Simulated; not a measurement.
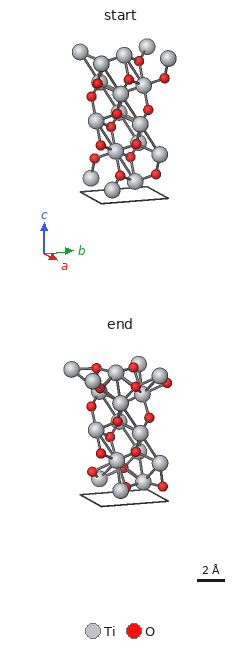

The structure of a slab of composition Ti5O8 (cut from the P4_2/mnm phase) before (top) and after (bottom) a relaxation, at one scale.

A ball-and-stick model of the cell of the calculation, outlined in the plane, without the vacuum (origin shifted), seen slightly off an axis.

Case: (1 0 1) slab, atoms relaxed. The slab is the (1 0 1) face of TiO2.

All numbers below come from DFT PBEsol, scalar-relativistic, plane waves, PAW. Set-up: plane-wave cutoff 420 eV; k-point mesh 6 × 5 × 1; occupations gaussian; smearing width 0.05 eV; no spin polarisation; dipole correction; atoms relaxed in a fixed cell; force threshold 0.02 eV/Å; at most 60 steps.

> What changed between the two?

The energy falls by 5.428 eV per cell of the calculation in 14 geometry steps. Largest force component: 2.6 eV/Å at the start, 0.013 eV/Å at the end. The largest moves, 0.91 Å, are those of Ti atoms. By element the largest moves are Ti 0.91 Å, O 0.65 Å. The cell stays as it was. Some distances before and after: O–Ti 3.486 → 2.060 Å, Ti–Ti 3.564 → 2.943 Å, Ti–Ti 3.564 → 3.061 Å, O–Ti 1.942 → 2.152 Å. New near contacts form, among them: O–Ti (3.49 → 2.06 Å). Among the angles between lasting bonds that change: O–Ti–O 90.0° → 156.0°, Ti–O–Ti 130.8° → 94.3°, Ti–O–Ti 130.8° → 96.3°.

Run time: the PBEsol relaxation behind this (26 atoms in its input) took 13 min (wall time) on 4 threads of Arm Neoverse V1, with a peak memory of 2.2 GiB. The command was `dft run input.yaml --threads 4 --pin off --max-ram 10240MiB --backend cpu --events-out ev --progress --plain --runs-dir out`. The host was shared, so the time is rough. The program was a development build.
